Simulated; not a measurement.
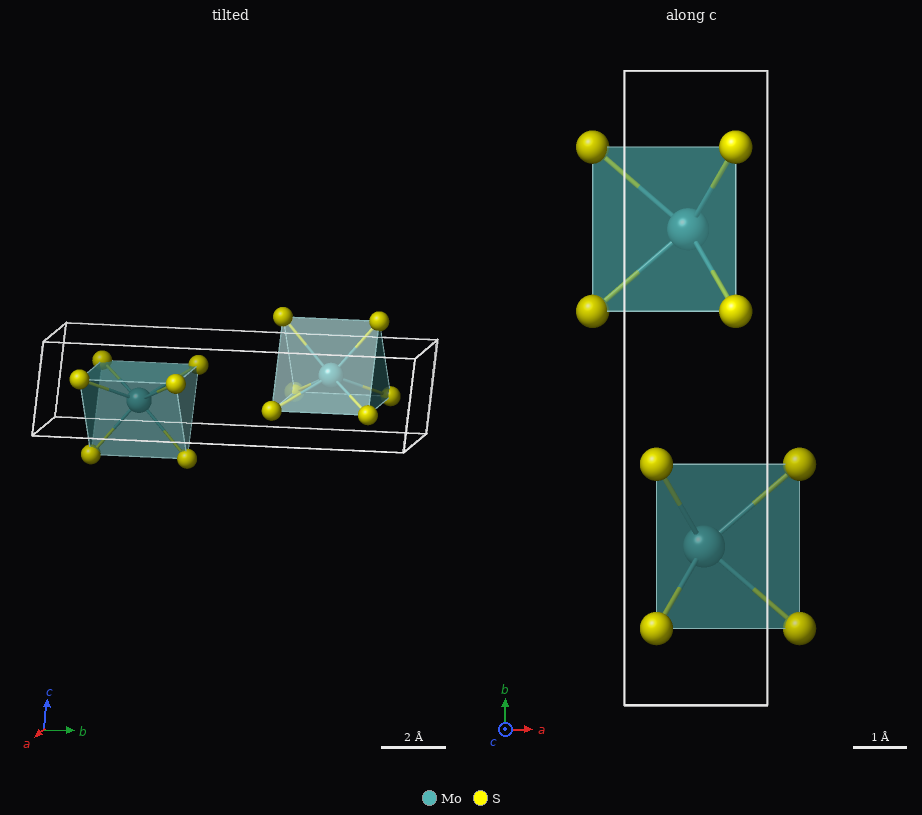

The image is a polyhedral drawing of a crystal, viewed slightly off an axis and along the c axis. One conventional unit cell is framed, with atoms on its boundary repeated. Some neighbours outside the box are added.

MoS₂, space group P2_1/m (No. 11), a = 3.15 Å, b = 12.09 Å, c = 3.15 Å, α = 90.00°, β = 120.00°, γ = 90.00°.

Results below were computed with an electronic-structure code, DFT PBE+D3(BJ), scalar-relativistic, plane waves, PAW; the settings were plane-wave cutoff 420 eV, k-points about 0.19 Å⁻¹ apart, Gaussian smearing of 0.05 eV, no spin polarisation.

Is the electronic structure metallic or gapped?

Answer. A semiconductor at this level, with a gap of 0.75 eV on the k-mesh (the true edges may lie between mesh points, so the gap can be somewhat smaller).

What pressure does the calculation give for this cell?

Answer. The computed pressure is 0.4 GPa (compressed: it would expand). The stress isn't hydrostatic: its largest component is 1.0 GPa in size.

Starting structure: a structure as deposited in the Crystallography Open Database. The cell was then strained or its atoms displaced on purpose. A calculation with the program used it as input.

A run of the PBE+D3(BJ) single point behind this (6 atoms in its input) needed 17 s of wall time on 2 threads of Intel Xeon Platinum 8259CL (Skylake/Cascade Lake), with a peak memory of 0.81 GiB. The host was shared with other jobs. The program was a development build.
